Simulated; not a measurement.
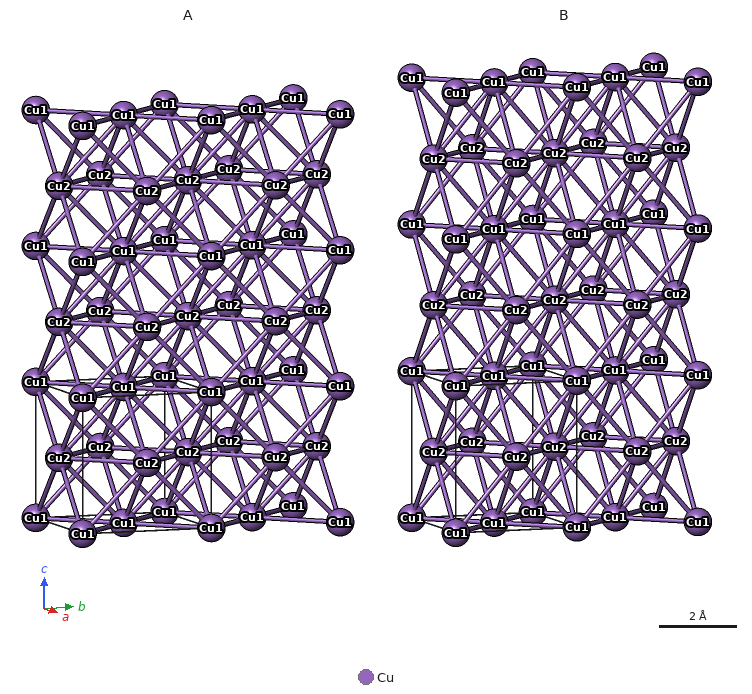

Two geometries of crystalline Cu (set up in Fm-3m): one is the relaxed structure, the other was perturbed away from it. A ball-and-stick model of the conventional cell (2 times the calculation's cell), repeated 1 × 2 × 3 with one cell outlined, seen slightly off an axis. Lengths and directions refer to the drawn axes.

The calculation used an electronic-structure code, DFT PBEsol, scalar-relativistic, plane waves, PAW. (plane-wave cutoff 420 eV; k-point mesh 20 × 20 × 14; occupations gaussian; smearing width 0.1 eV; no spin polarisation)

> Which one is perturbed?

Structure B is the perturbed one. Biaxial strain in the a–b plane, −6.0 %, is applied. The c axis and the atoms are relaxed. Energy change: +57.4 meV per atom. The pressure goes from 0.0 to 10.3 GPa. The principal stresses (compression positive) are 0.0 GPa along c and 15.5 GPa across it. The volume changes by −4.6 %, with a = b 3.563 → 3.350 Å (−6.0 %), c 3.563 → 3.846 Å (+7.9 %). No atom moves by more than 0.005 Å relative to the cell. Near-neighbour distances before and after: Cu–Cu 2.520 → 2.369 to 2.550 Å. The space group (tolerance 0.01 Å) goes from Fm-3m (No. 225) to I4/mmm (No. 139).

Wall-clock times with 2 atoms in the input, where recorded: PBEsol single point, 13 s on one thread of Arm Neoverse V1; PBEsol cell relaxation, 2.1 min on one thread of Intel Xeon Platinum 8259CL (Skylake/Cascade Lake). Each time covers all that its run computed. The hosts were shared with other jobs. The program was a development build.
